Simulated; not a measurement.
# SiO₂: what the fields show

Input file:

```
crystal:
  lattice:
    - [4.9195448475, 0.0, 0.0]
    - [-2.4597724237, 4.260450813, 0.0]
    - [0.0, 0.0, 5.4149545329]
  atoms:
    - { symbol: Si, position: [0.5311139574, 0.5311139574, 0.0] }
    - { symbol: Si, position: [0.0, 0.4688860426, 0.6666666667] }
    - { symbol: Si, position: [0.4688860426, 0.0, 0.3333333333] }
    - { symbol: O, position: [0.2691839031, 0.4131153237, 0.7844201429] }
    - { symbol: O, position: [0.5868846763, 0.8560685794, 0.1177534762] }
    - { symbol: O, position: [0.1439314206, 0.7308160969, 0.4510868095] }
    - { symbol: O, position: [0.4131153237, 0.2691839031, 0.2155798571] }
    - { symbol: O, position: [0.7308160969, 0.1439314206, 0.5489131905] }
    - { symbol: O, position: [0.8560685794, 0.5868846763, 0.8822465238] }
kpoints:
  mp_grid: { grid: [6, 6, 6] }
  band_path:
    path:
      - [0.0, 0.0, 0.0]
      - [0.5, 0.0, 0.0]
      - [0.3333333333, 0.3333333333, 0.0]
      - [0.0, 0.0, 0.5]
      - [0.5, 0.0, 0.5]
      - [0.3333333333, 0.3333333333, 0.5]
      - [0.0, 0.0, 0.05]
    npoints: 1
hamiltonian:
  xc: r2scan
scf:
  occupations: { method: fixed }
  n_extra_bands: 6
output:
  forces: true
  stress: true
  eigenvalues: true
  write_density: true
  write_potential: true
  elf: true
  volumetric_format: npy
```

Command:

```sh
dft run input.yaml --threads 4 --pin off --max-ram 6451MiB --backend cpu --events-out ev --progress --plain --runs-dir out
```

Below, planes, directions and counts refer to the conventional cell (a = 4.92 Å, b = 4.92 Å, c = 5.41 Å, α = 90.00°, β = 90.00°, γ = 120.00°).

Space group P3₁21; a structure from a database of computed crystals, not necessarily the ambient phase; started from the database structure prototype, which need not be the ambient phase.

All numbers below come from DFT, r2SCAN, plane waves, PAW.

In a PAW calculation such maps are meaningful between the atoms, not at the nuclei.

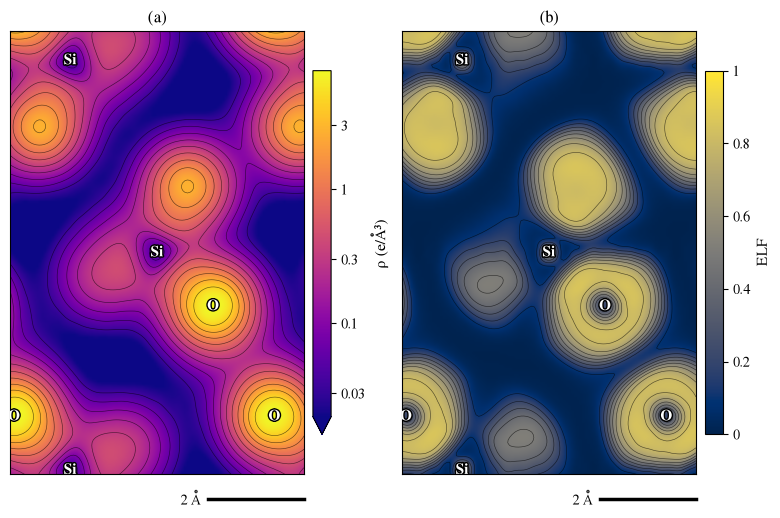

Figure 1. (a) valence electron density; (b) ELF on the (110) plane of the conventional cell.

Q: Describe what can be read from this map.

A: The section cuts through Si and O sites. Atoms just off the plane (O, 0.5 Å away) can leave unmarked features too. Si–O (1.62 Å): ρ at the midpoint is about 1.3 e/Å³; the ELF peaks at about 0.85 between the atoms, as expected for a polar covalent bond. Between the atoms the lowest density in this plane is 0.008 e/Å³. The ELF also peaks beside O, away from the bonds: lone-pair regions.

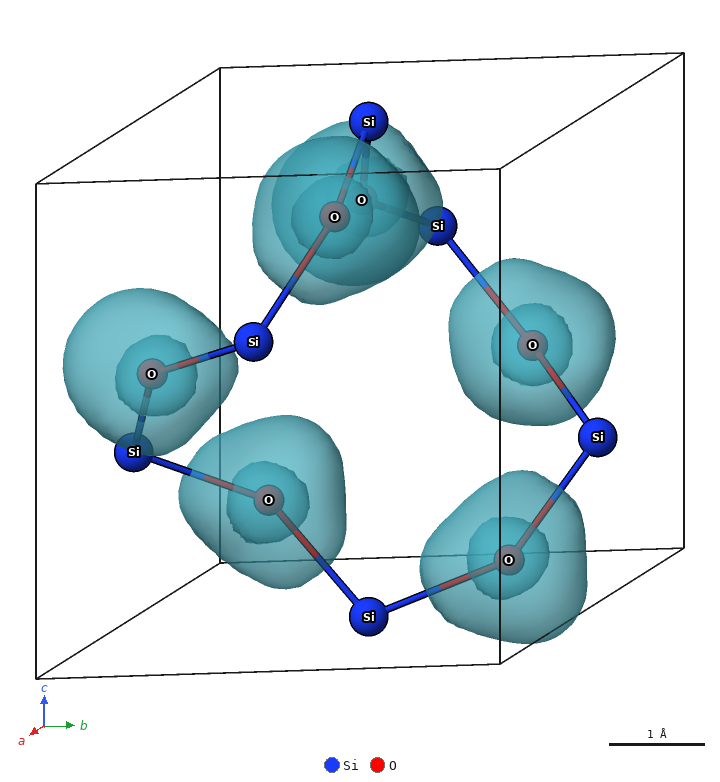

Figure 2. Isosurface of the ELF at 0.75 (cyan), seen slightly off an axis. Only the valence region is drawn (cores and ρ < 0.01 e/Å³ removed). Sticks mark near contacts.

Q: Where are the electrons localised?

A: At this value the surface marks out six regions on O in which the atom's valence shell and bonds are merged, counted in one cell of 9 atoms. Regions shared between cells count once. Profiles from the grid: Si–O (1.61 Å): the ELF peaks at about 0.85 between the atoms; a polar covalent bond.

Q: Does the calculation make it a metal, or give it a gap?

A: It is gapped, with a Kohn–Sham gap of 6.6 eV on the k-point mesh (the band edges may lie off the mesh, which would make the gap smaller).

Timing: the r2SCAN single point behind this (9 atoms in its input) took 17 s (wall time) on 4 threads of Arm Neoverse N1, with a peak memory of 0.58 GiB. The host was shared, so the time is rough. The program was a development build.
